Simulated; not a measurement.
# LaCuSb2 (P4/nmm): from the first guess to the electronic structure

Aim: bring LaCuSb2 (P4/nmm) to zero pressure, then compute its bands, density of states and charges.

Computed with an electronic-structure code (DFT PBE, scalar-relativistic, plane waves, PAW, unless a step's input says otherwise).

## Step 1: The system as given

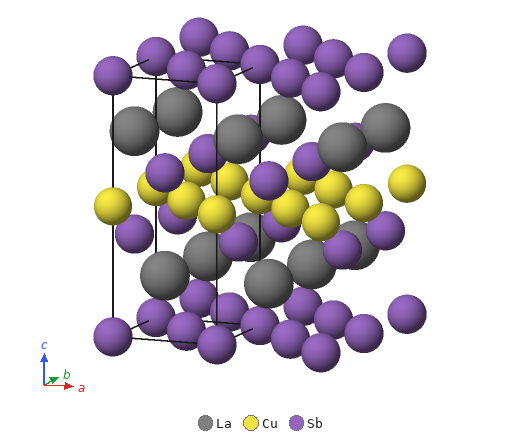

The starting structure, seen slightly off an axis (lanthanum grey, copper yellow, antimony purple). 2×2×1 cells are drawn. Atoms on the faces are drawn again on the opposite ones.

Coordinates:

```cif
data_structure
_symmetry_space_group_name_H-M 'P4/nmm:1'
_symmetry_Int_Tables_number 129
_cell_length_a 4.3965
_cell_length_b 4.3965
_cell_length_c 10.3795
_cell_angle_alpha 90.000
_cell_angle_beta 90.000
_cell_angle_gamma 90.000
_cell_volume 200.63
loop_
_atom_site_label
_atom_site_type_symbol
_atom_site_symmetry_multiplicity
_atom_site_Wyckoff_symbol
_atom_site_fract_x
_atom_site_fract_y
_atom_site_fract_z
_atom_site_occupancy
La1 La 2 c 0.00000 0.50000 0.75071 1
Cu1 Cu 2 b 0.50000 0.50000 0.50000 1
Sb1 Sb 2 a 0.50000 0.50000 0.00000 1
Sb2 Sb 2 c 0.00000 0.50000 0.35664 1
```

## Step 2: Relaxing cell and atoms

File input.yaml:

```yaml
crystal:
  lattice:
    - [4.3965481, 0.0, 0.0]
    - [0.0, 4.3965481, 0.0]
    - [0.0, 0.0, 10.37948639]
  atoms:
    - { symbol: La, position: [0.0, 0.5, 0.75071427] }
    - { symbol: La, position: [0.5, 0.0, 0.24928573] }
    - { symbol: Cu, position: [0.5, 0.5, 0.5] }
    - { symbol: Cu, position: [0.0, 0.0, 0.5] }
    - { symbol: Sb, position: [0.5, 0.5, 0.0] }
    - { symbol: Sb, position: [0.0, 0.0, 0.0] }
    - { symbol: Sb, position: [0.0, 0.5, 0.35664302] }
    - { symbol: Sb, position: [0.5, 0.0, 0.64335698] }
basis:
  ecutwfc: 420
  ecutrho_ratio: 4
kpoints:
  mp_grid: { grid: [8, 8, 4] }
hamiltonian:
  xc: pbe
scf:
  occupations: { method: gaussian, width: 0.05 }
output:
  forces: true
  stress: true
  eigenvalues: true
relax:
  f_tol: 0.01
  max_steps: 60
  cell: { stress_tol: 0.04 }
```

Started as:

```bash
$ dft run input.yaml --threads 4 --pin off --max-ram 10240MiB --backend cpu --events-out ev --progress --plain --runs-dir out
```

Output:

```text
Warning: RAYON_NUM_THREADS=4 ignored (pool sized by the plan → 4); use --threads N
Engine: dft, x86_64-unknown-linux-gnu
Pseudopotentials: kind: paw
Pseudopotential: La, paw, valence charge 11, recommended cutoff 420 eV (normal), La.paw
Pseudopotential: Cu, paw, valence charge 19, recommended cutoff 420 eV (normal), Cu.paw
Pseudopotential: Sb, paw, valence charge 15, recommended cutoff 420 eV (normal), Sb.paw
Functional definition: PBE
  parameter kappa = 0.804
  parameter beta = 0.06672455060314922
  exchange = pbe_x(kappa = kappa, mu = beta*pi^2/3)
  correlation = pbe_c(beta = beta)
Crystal: 8 atoms, lattice volume = 200.632 Å³
Basis set: ecut = 420 eV, 3963 PW (Γ), exchange–correlation on 60×60×144 points (8 copies of the dense FFT grid, shifted against one another)
Bands: 72, of which v1, the nominal top of the filled ones, is band 60 counted from 1 (59 counted from 0)
Symmetry: 16 space group operations
Space group: P4/nmm (ITA 129), of the structure as read, at distance tolerance 5.9e-5 Å
k-points: 45 of 256
Non-local potential: La, projectors of the file, l = 0: 3, l = 1: 2, l = 2: 2, l = 3: 3
Non-local potential: Cu, projectors of the file, l = 0: 3, l = 1: 2, l = 2: 3, l = 3: 1
Non-local potential: Sb, projectors of the file, l = 0: 2, l = 1: 2, l = 2: 2, l = 3: 2
PAW form: soft (Blöchl's): semilocal exchange-correlation on the pseudo side does not see the compensation charge
PAW one-centre angular grid: La, 590 points (default); XC on 64 Gauss nodes
PAW one-centre angular grid: Cu, 590 points (default); XC on 64 Gauss nodes
PAW one-centre angular grid: Sb, 590 points (default); XC on 64 Gauss nodes
Initial density: superposition of atomic densities (neutral atoms: chi_scale 0, normalization atom), corrected by the library's trained network
Initial wavefunctions: pseudopotential atomic-orbital guess
Functional: x = pbe(κ = 0.804, μ = 0.2195149727645171), c = pbe(β = 0.06672455060314922)
SCF iter   1: F=—  HF=-51694.317422 eV  |F-HF|=—  |Δ(HF+E_count)|=         —  Δρ=3.63e-3  dr2=5.36e-2  ethr=1.77e-3  ⟨swp⟩=6.8  Hψ=12384  notcnv=0
preconditioner: auto → Kerker (q_TF=auto, 2.504 Å⁻¹)  [metal: Δε(μ)=0.049 eV  Ē_g=8.064 eV  σ=0.050 eV  W_gap=0.42  n_scr=56 (ndim 8)  ℏωp=20.3 eV  f_vac=0.000  D(μ)=2.40/eV (n_scr^D=8)]
SCF iter   2: F=—  HF=-51694.319611 eV  |F-HF|=—  |Δ(HF+E_count)|=   2.19e-3  Δρ=2.83e-3  dr2=1.53e-2  ethr=4.46e-5  ⟨swp⟩=2.2  Hψ=6700  notcnv=0  defer=283
SCF iter   3: F=—  HF=-51694.318859 eV  |F-HF|=—  |Δ(HF+E_count)|=   7.52e-4  Δρ=2.06e-3  dr2=1.61e-2  ethr=1.28e-5  ⟨swp⟩=2.1  Hψ=5780  notcnv=0  defer=283
SCF iter   4: F=—  HF=-51694.318129 eV  |F-HF|=—  |Δ(HF+E_count)|=   7.29e-4  Δρ=4.42e-4  dr2=1.67e-3  ethr=1.28e-5  ⟨swp⟩=2.0  Hψ=3939  notcnv=0  defer=283
SCF iter   5: F=—  HF=-51694.318030 eV  |F-HF|=—  |Δ(HF+E_count)|=   9.96e-5  Δρ=2.33e-4  dr2=4.05e-4  ethr=1.39e-6  ⟨swp⟩=1.8  Hψ=3092  notcnv=0  defer=283
SCF iter   6: F=—  HF=-51694.317981 eV  |F-HF|=—  |Δ(HF+E_count)|=   4.84e-5  Δρ=7.02e-5  dr2=4.89e-5  ethr=3.38e-7  ⟨swp⟩=2.0  Hψ=4399  notcnv=0  defer=283
SCF iter   7: F=—  HF=-51694.317997 eV  |F-HF|=—  |Δ(HF+E_count)|=   1.62e-5  Δρ=1.14e-4  dr2=4.32e-5  ethr=4.08e-8  ⟨swp⟩=2.0  Hψ=5125  notcnv=0  defer=283
SCF iter   8: F=—  HF=-51694.317993 eV  |F-HF|=—  |Δ(HF+E_count)|=   4.09e-6  Δρ=2.82e-5  dr2=2.85e-6  ethr=3.60e-8  ⟨swp⟩=2.0  Hψ=3712  notcnv=0  defer=283
SCF iter   9: F=—  HF=-51694.317993 eV  |F-HF|=—  |Δ(HF+E_count)|=   1.34e-8  Δρ=1.65e-5  dr2=1.29e-6  ethr=2.38e-9  ⟨swp⟩=1.6  Hψ=3613  notcnv=0  defer=283
SCF iter  10: F=—  HF=-51694.317993 eV  |F-HF|=—  |Δ(HF+E_count)|=   1.92e-7  Δρ=1.22e-5  dr2=2.70e-7  ethr=1.08e-9  ⟨swp⟩=2.0  Hψ=4032  notcnv=0  defer=283
SCF iter  11: F=-51694.317993 eV  HF=-51694.317993 eV  |F-HF|=9.66e-9  |Δ(HF+E_count)|=   9.29e-9  Δρ=2.37e-6  dr2=1.49e-8  ethr=8.33e-11  ⟨swp⟩=10.9  Hψ=15141  notcnv=0
SCF 1 converged in 11 iterations: F = -51694.317993 eV  dr2 = 1.49e-8
relax step   1: F+E_penalty+E_count = -51694.31799316 eV  Δ(F+E_penalty+E_count) = +0.000e0 eV  max|allowed force component| = 3.231e-1 eV/Å  Δτ_max = 0.0000 Å  P = +0.629 GPa  Ω = 200.632 Å³  (11 SCF iters, dr2 threshold 1.00e-7 eV, accepted)
Crystal: 8 atoms, lattice volume = 202.034 Å³
Initial density: handed on by an earlier stage of this run
Initial wavefunctions: those handed on with the density
iter 1 solved again at ethr=3.10e-4 eV; its pass at ethr=3.10e-3 eV (dr2=3.72e-1 eV) is discarded
SCF iter   1: F=—  HF=-51694.373720 eV  |F-HF|=—  |Δ(HF+E_count)|=         —  Δρ=5.64e-3  dr2=3.76e-1  ethr=3.10e-4  ⟨swp⟩=1.4  Hψ=16307  notcnv=0
preconditioner: auto → Kerker (q_TF=auto, 2.501 Å⁻¹)  [metal: Δε(μ)=0.043 eV  Ē_g=8.081 eV  σ=0.050 eV  W_gap=0.40  n_scr=56 (ndim 8)  ℏωp=20.2 eV  f_vac=0.000  D(μ)=2.64/eV (n_scr^D=8)]
SCF iter   2: F=—  HF=-51694.359391 eV  |F-HF|=—  |Δ(HF+E_count)|=   1.43e-2  Δρ=4.90e-3  dr2=1.47e-1  ethr=3.10e-4  ⟨swp⟩=2.5  Hψ=4434  notcnv=0
SCF iter   3: F=—  HF=-51694.350074 eV  |F-HF|=—  |Δ(HF+E_count)|=   9.32e-3  Δρ=3.24e-3  dr2=1.47e-1  ethr=1.22e-4  ⟨swp⟩=2.0  Hψ=4705  notcnv=0  defer=77
SCF iter   4: F=—  HF=-51694.336662 eV  |F-HF|=—  |Δ(HF+E_count)|=   1.34e-2  Δρ=1.27e-3  dr2=1.30e-2  ethr=1.22e-4  ⟨swp⟩=2.7  Hψ=3467  notcnv=0  defer=81
SCF iter   5: F=—  HF=-51694.335696 eV  |F-HF|=—  |Δ(HF+E_count)|=   9.65e-4  Δρ=6.84e-4  dr2=3.76e-3  ethr=1.09e-5  ⟨swp⟩=2.0  Hψ=4132  notcnv=0  defer=143
SCF iter   6: F=—  HF=-51694.335339 eV  |F-HF|=—  |Δ(HF+E_count)|=   3.57e-4  Δρ=2.22e-4  dr2=9.31e-5  ethr=3.13e-6  ⟨swp⟩=2.0  Hψ=3483  notcnv=0  defer=143
SCF iter   7: F=—  HF=-51694.335333 eV  |F-HF|=—  |Δ(HF+E_count)|=   5.88e-6  Δρ=1.15e-4  dr2=3.31e-5  ethr=7.76e-8  ⟨swp⟩=2.0  Hψ=5694  notcnv=0  defer=177
SCF iter   8: F=—  HF=-51694.335329 eV  |F-HF|=—  |Δ(HF+E_count)|=   3.57e-6  Δρ=4.06e-5  dr2=2.91e-6  ethr=2.76e-8  ⟨swp⟩=2.0  Hψ=3896  notcnv=0  defer=177
SCF iter   9: F=-51694.335330 eV  HF=-51694.335330 eV  |F-HF|=1.17e-7  |Δ(HF+E_count)|=   5.65e-7  Δρ=1.30e-5  dr2=4.22e-7  ethr=6.67e-10  ⟨swp⟩=12.1  Hψ=17765  notcnv=0
SCF 2 converged in 9 iterations: F = -51694.335330 eV  dr2 = 4.22e-7
relax step   2: F+E_penalty+E_count = -51694.33532975 eV  Δ(F+E_penalty+E_count) = -1.734e-2 eV  max|allowed force component| = 1.578e-1 eV/Å  Δτ_max = 0.0522 Å  P = -0.118 GPa  Ω = 202.034 Å³  energy of the carried Pulay correction = -3.194e-4 eV  (9 SCF iters, dr2 threshold 8.00e-7 eV, accepted)
Crystal: 8 atoms, lattice volume = 201.734 Å³
iter 1 solved again at ethr=3.11e-5 eV; its pass at ethr=3.10e-3 eV (dr2=3.74e-2 eV) is discarded
SCF iter   1: F=—  HF=-51694.344948 eV  |F-HF|=—  |Δ(HF+E_count)|=         —  Δρ=1.45e-3  dr2=3.84e-2  ethr=3.11e-5  ⟨swp⟩=1.5  Hψ=12910  notcnv=0  defer=2
preconditioner: auto → Kerker (q_TF=auto, 2.502 Å⁻¹)  [metal: Δε(μ)=0.037 eV  Ē_g=8.006 eV  σ=0.050 eV  W_gap=0.35  n_scr=56 (ndim 8)  ℏωp=20.3 eV  f_vac=0.000  D(μ)=1.90/eV (n_scr^D=4)]
SCF iter   2: F=—  HF=-51694.343245 eV  |F-HF|=—  |Δ(HF+E_count)|=   1.70e-3  Δρ=1.19e-3  dr2=1.92e-2  ethr=3.11e-5  ⟨swp⟩=1.3  Hψ=3288  notcnv=0
SCF iter   3: F=—  HF=-51694.342470 eV  |F-HF|=—  |Δ(HF+E_count)|=   7.75e-4  Δρ=1.56e-3  dr2=1.84e-2  ethr=1.60e-5  ⟨swp⟩=2.0  Hψ=3919  notcnv=0
SCF iter   4: F=—  HF=-51694.340759 eV  |F-HF|=—  |Δ(HF+E_count)|=   1.71e-3  Δρ=3.70e-4  dr2=4.44e-3  ethr=1.53e-5  ⟨swp⟩=1.6  Hψ=3327  notcnv=0
SCF iter   5: F=—  HF=-51694.340255 eV  |F-HF|=—  |Δ(HF+E_count)|=   5.05e-4  Δρ=1.12e-4  dr2=3.64e-5  ethr=3.70e-6  ⟨swp⟩=2.0  Hψ=3650  notcnv=0
SCF iter   6: F=—  HF=-51694.340269 eV  |F-HF|=—  |Δ(HF+E_count)|=   1.41e-5  Δρ=7.65e-5  dr2=1.07e-5  ethr=3.03e-8  ⟨swp⟩=2.1  Hψ=5824  notcnv=0
SCF iter   7: F=—  HF=-51694.340271 eV  |F-HF|=—  |Δ(HF+E_count)|=   2.63e-6  Δρ=4.64e-5  dr2=5.88e-6  ethr=8.88e-9  ⟨swp⟩=2.0  Hψ=4583  notcnv=0
SCF iter   8: F=-51694.340271 eV  HF=-51694.340271 eV  |F-HF|=1.75e-8  |Δ(HF+E_count)|=   5.73e-7  Δρ=1.44e-5  dr2=3.39e-7  ethr=6.67e-10  ⟨swp⟩=7.8  Hψ=16552  notcnv=0
SCF 3 converged in 8 iterations: F = -51694.340271 eV  dr2 = 3.39e-7
relax step   3: F+E_penalty+E_count = -51694.34027094 eV  Δ(F+E_penalty+E_count) = -4.941e-3 eV  max|allowed force component| = 9.286e-3 eV/Å  Δτ_max = 0.0231 Å  P = -0.013 GPa  Ω = 201.734 Å³  energy of the carried Pulay correction = -2.513e-4 eV  (8 SCF iters, dr2 threshold 8.00e-7 eV, accepted)
[... 11 lines left out ...]
relax step   4: F+E_penalty+E_count = -51694.34037706 eV  Δ(F+E_penalty+E_count) = -1.061e-4 eV  max|allowed force component| = 3.098e-3 eV/Å  Δτ_max = 0.0020 Å  P = +0.012 GPa  Ω = 201.722 Å³  energy of the carried Pulay correction = -2.485e-4 eV  (7 SCF iters, dr2 threshold 4.33e-9 eV, accepted)
Initial wavefunctions: pseudopotential atomic-orbital guess (no wavefunctions were taken with the density)
iter 1 solved again at ethr=1.08e-6 eV; its pass at ethr=3.10e-3 eV (dr2=1.30e-3 eV) is discarded
SCF iter   1: F=—  HF=-51694.340483 eV  |F-HF|=—  |Δ(HF+E_count)|=         —  Δρ=9.08e-5  dr2=3.66e-7  ethr=1.08e-6  ⟨swp⟩=3.1  Hψ=21599  notcnv=0
eigensolver tolerance schedule: the retry pair's looser diagonalisation over-reported the residual by 3546.59 of it (diagonalisation noise at an unbounded share of the residual, at the tolerance the schedule requests for it); recorded, not acted on — ethr = c·dr2/N_el stays at c = 1.0e-1
preconditioner: auto → Resta (q_TF=auto, 2.502 Å⁻¹)  ε∞=7.4  [insulator: Δε(μ)=0.068 eV  Ē_g=8.025 eV  σ=0.050 eV  W_gap=0.63  n_scr=56 (ndim 8)  ℏωp=20.3 eV  f_vac=0.000  D(μ)=1.91/eV (n_scr^D=4)  ε∞_Penn≈7.4]
SCF iter   2: F=—  HF=-51694.340590 eV  |F-HF|=—  |Δ(HF+E_count)|=   1.08e-4  Δρ=4.78e-5  dr2=3.57e-7  ethr=3.05e-10  ⟨swp⟩=3.2  Hψ=8518  notcnv=0
SCF iter   3: F=—  HF=-51694.340618 eV  |F-HF|=—  |Δ(HF+E_count)|=   2.72e-5  Δρ=2.66e-5  dr2=4.25e-7  ethr=2.98e-10  ⟨swp⟩=2.0  Hψ=5937  notcnv=0
SCF iter   4: F=—  HF=-51694.340624 eV  |F-HF|=—  |Δ(HF+E_count)|=   6.64e-6  Δρ=1.44e-6  dr2=2.28e-9  ethr=2.98e-10  ⟨swp⟩=2.0  Hψ=4051  notcnv=0
SCF iter   5: F=—  HF=-51694.340624 eV  |F-HF|=—  |Δ(HF+E_count)|=   3.73e-9  Δρ=4.77e-7  dr2=1.82e-10  ethr=1.90e-12  ⟨swp⟩=2.0  Hψ=5939  notcnv=0
SCF iter   6: F=—  HF=-51694.340624 eV  |F-HF|=—  |Δ(HF+E_count)|=   1.12e-9  Δρ=3.49e-7  dr2=1.57e-10  ethr=1.00e-12  ⟨swp⟩=6.1  Hψ=15300  notcnv=0
SCF iter   7: F=-51694.340624 eV  HF=-51694.340624 eV  |F-HF|=2.18e-11  |Δ(HF+E_count)|=  3.64e-10  Δρ=3.14e-8  dr2=2.40e-12  ethr=1.00e-12  ⟨swp⟩=4.0  Hψ=12452  notcnv=0
SCF 5 converged in 7 iterations: F = -51694.340624 eV  dr2 = 2.40e-12
relax step   5: F+E_penalty+E_count = -51694.34062435 eV  Δ(F+E_penalty+E_count) = -2.473e-4 eV  max|allowed force component| = 3.096e-3 eV/Å  Δτ_max = 0.0000 Å  P = +0.010 GPa  Ω = 201.722 Å³  stress off target by 3.30e-2 GPa  SCF on the basis re-selected at this cell (its energy is not comparable with the rows above)  (7 SCF iters)
basis re-selected at this cell: Δ(F+E_penalty+E_count) = -2.473e-4 eV, ΔP = -0.001 GPa vs the last step (what re-selecting the basis moved, of the pressure what is left beyond the Pulay correction that the steps carried, after the strain that the cell walked since its last selection, with what the two solves' SCF thresholds leave and, on support functions, any second-order correction that the steps lacked; it is no measure of the basis error at this ecutwfc). This SCF's stress stands 3.30e-2 GPa from its target on what of the cell is left free (relax.cell.stress_tol is 4.00e-2 GPa) and its largest allowed force component is 3.10e-3 eV/Å (relax.f_tol is 1.00e-2 eV/Å): within both
SCF converged after 7 iterations
Free energy (F): -51694.340624 eV
Harris-Foulkes:  -51694.340624 eV  (|F-HF|=2.18e-11)
Internal energy: -51694.338235 eV  (E = F + TS)
E sigma→0 (E₀):  -51694.339430 eV
Entropy (-TS):   -0.002389 eV (-0.299 meV/atom)
Fermi energy:    12.010834 eV
--- Per-component energies (eV) ---
  E_band       = -1502.165696
  E_kinetic    = 1814.348942
  E_local      = -20726.090403  (includes V_loc(G=0)·N_el)
  E_nonlocal   = 2432.410690
  E_hartree    = 9461.372976
  E_xc         = -1011.990389
  E_vxc        = -912.247894  (∫ρ·V_xc dr)
  E_paw        = -32473.787812  (= ΣΔE_a)
  E_vpaw       = -3033.333422  (= ΣTr[D̂ρ^β])
  E_aug_tail   = 0.000564  (compensation charges beyond the density's cutoff)
  E_ewald      = -11190.602802
  E_smearing   = -0.002389  (= −TS)
  E_closure    = 0.000000  (closes the sum)
  Σ components = -51694.340624   (vs F -51694.340624, Δ=0.00e0)
--- Forces (eV/Å), atoms counted from 1 ---
  atom   1  La     0.00000000     0.00000000     0.00173979
  atom   2  La    -0.00000000     0.00000000    -0.00173979
  atom   3  Cu     0.00000000     0.00000000     0.00000000
  atom   4  Cu    -0.00000000     0.00000000    -0.00000000
  atom   5  Sb    -0.00000000     0.00000000     0.00000000
  atom   6  Sb     0.00000000     0.00000000    -0.00000000
  atom   7  Sb    -0.00000000     0.00000000    -0.00309619
  atom   8  Sb     0.00000000     0.00000000     0.00309619
  max |Σ_I F_I| component: 4.34e-19 eV/Å
--- Stress (GPa, compression-positive) ---
       -0.000818      -0.000000       0.000000
       -0.000000      -0.000818      -0.000000
        0.000000      -0.000000       0.033048
  P = ⅓ Tr σ = 0.0105 GPa (0.105 kbar)
--- Band table (eV; the first three rows and the last of 45) ---
  k-point 0: bands = ["-100.6264", "-100.6260", "-58.0414", "-58.0407", "-57.9934", "-57.9934", "-57.9891", "-57.9891", "-20.6563", "-20.6555", "-16.9035", "-16.8308", "-16.7317", "-16.6748", "-16.6748", "-16.6607", "-16.6535", "-16.6290", "-16.6290", "-16.5639", "-16.5153", "-16.5153", "-16.5126", "-16.5126", "-16.5118", "-16.5102", "-16.5060", "-16.5045", "-16.5031", "-16.5023", "-4.5691", "-4.4666", "-4.3382", "-4.3382", "-4.3322", "-4.3322", "0.8204", "1.8305", "2.6415", "5.9450", "7.4534", "7.8285", "8.3620", "8.3620", "8.7047", "8.9810", "8.9810", "9.0318", "9.0318", "9.0618", "9.3834", "9.4821", "9.5447", "9.7673", "10.1762", "10.1762", "10.8025", "11.6894", "11.7525", "12.3275", "12.3275", "13.1987", "13.7811", "13.8438", "13.8438", "13.8517", "13.8517", "13.9331", "14.0110", "14.0178", "14.0186", "14.1086"]
  k-point 1: bands = ["-100.6264", "-100.6260", "-58.0414", "-58.0407", "-57.9934", "-57.9934", "-57.9891", "-57.9891", "-20.6562", "-20.6556", "-16.9035", "-16.8308", "-16.7317", "-16.6749", "-16.6749", "-16.6607", "-16.6535", "-16.6290", "-16.6290", "-16.5639", "-16.5153", "-16.5153", "-16.5126", "-16.5126", "-16.5118", "-16.5102", "-16.5061", "-16.5045", "-16.5031", "-16.5023", "-4.5561", "-4.4805", "-4.3376", "-4.3376", "-4.3328", "-4.3328", "0.8690", "1.7200", "2.7087", "5.9457", "7.2986", "8.0596", "8.3541", "8.3541", "8.7047", "8.9900", "8.9900", "9.0408", "9.0485", "9.0485", "9.1903", "9.4821", "9.7546", "9.7673", "10.1410", "10.1410", "10.8621", "11.5210", "11.8183", "12.3510", "12.3510", "12.9834", "13.6469", "13.8198", "13.8198", "13.8719", "13.8719", "14.0089", "14.0210", "14.0251", "14.0454", "14.1052"]
  k-point 2: bands = ["-100.6264", "-100.6260", "-58.0414", "-58.0407", "-57.9934", "-57.9934", "-57.9891", "-57.9891", "-20.6560", "-20.6558", "-16.9035", "-16.8308", "-16.7317", "-16.6749", "-16.6749", "-16.6607", "-16.6535", "-16.6291", "-16.6291", "-16.5639", "-16.5153", "-16.5153", "-16.5126", "-16.5126", "-16.5118", "-16.5102", "-16.5061", "-16.5045", "-16.5031", "-16.5023", "-4.5340", "-4.5036", "-4.3368", "-4.3368", "-4.3336", "-4.3336", "0.9280", "1.6091", "2.7657", "5.9463", "7.2032", "8.2538", "8.3466", "8.3466", "8.7047", "8.9947", "8.9947", "9.0208", "9.0515", "9.0704", "9.0704", "9.4821", "9.7673", "9.9044", "10.1051", "10.1051", "10.9199", "11.3342", "11.9209", "12.3742", "12.3742", "12.7446", "13.6573", "13.7968", "13.7968", "13.8890", "13.8890", "14.0075", "14.0227", "14.0326", "14.0654", "14.1030"]
  k-point 44: bands = ["-100.6262", "-100.6262", "-58.0410", "-58.0410", "-57.9938", "-57.9938", "-57.9887", "-57.9887", "-20.6368", "-20.6368", "-16.8090", "-16.8090", "-16.7760", "-16.7760", "-16.6797", "-16.6797", "-16.6247", "-16.6247", "-16.5834", "-16.5834", "-16.5174", "-16.5174", "-16.5131", "-16.5131", "-16.5087", "-16.5087", "-16.5009", "-16.5009", "-16.4989", "-16.4989", "-4.5380", "-4.5380", "-4.5344", "-4.5344", "-4.4081", "-4.4081", "2.7621", "2.7621", "3.3221", "3.3221", "6.9832", "6.9832", "7.1289", "7.1289", "8.8880", "8.8880", "8.9579", "8.9579", "8.9714", "8.9714", "9.3124", "9.3124", "9.7315", "9.7315", "9.8378", "9.8378", "10.0077", "10.0077", "10.3636", "10.3636", "13.5826", "13.5826", "13.7862", "13.7862", "13.8774", "13.8774", "14.0515", "14.0515", "14.0552", "14.0552", "14.0901", "14.0901"]
--- Relaxed structure (4 steps of the walk, 4 accepted, 1 SCFs on fresh bases) ---
  F+E_penalty+E_count = -51694.34062435 eV   max|allowed force component| = 3.096e-3 eV/Å   (the final SCF, on the basis selected at the relaxed cell)
  cell:  # Å, volume = 201.7216 Å³
    - [4.39787028779158, 0.0, 0.0]
    - [0.0, 4.39787028779158, 0.0]
    - [0.0, 0.0, 10.429599587394057]
  atoms:
    - { symbol: La, position: [7.101282471546246e-36, 0.49999999999999994, 0.7481395858661717] }
    - { symbol: La, position: [0.49999999999999994, 2.138940503477785e-38, 0.25186041413382865] }
    - { symbol: Cu, position: [0.49999999999999994, 0.49999999999999994, 0.5] }
    - { symbol: Cu, position: [-2.4811709840342306e-36, -3.2084107552166775e-37, 0.5] }
    - { symbol: Sb, position: [0.49999999999999994, 0.49999999999999994, -1.11330939047779e-34] }
    - { symbol: Sb, position: [-1.1122490618084483e-36, 3.6361988559122346e-37, -3.711031301592633e-35] }
    - { symbol: Sb, position: [-3.1656319451471216e-36, 0.49999999999999994, 0.3525712233900871] }
    - { symbol: Sb, position: [0.49999999999999994, 2.138940503477785e-38, 0.6474287766099129] }
```

Wall time 44 s (4 threads of Intel Xeon Platinum 8488C (Sapphire Rapids), shared host); peak memory 1.1 GiB.

The steps of the relaxation:

```tsv
step	energy from step 1 (meV/atom)	largest force component (eV/Å)	pressure (GPa)	volume (Å³/atom)
1	0.0	0.323	0.63	25.079
2	-2.2	0.158	-0.12	25.254
3	-2.8	0.009	-0.01	25.217
4	-2.8	0.003	0.01	25.215
5	-2.8	0.003	0.01	25.215
```

Step 1 is the start. Step 5 repeats the geometry before it on a plane-wave basis chosen anew for the final cell, which leaves the energy as it was.

In short: volume 25.215 Å³/atom, pressure 0.01 GPa, a metal on this mesh.

(Continued in part 2 of 2.)
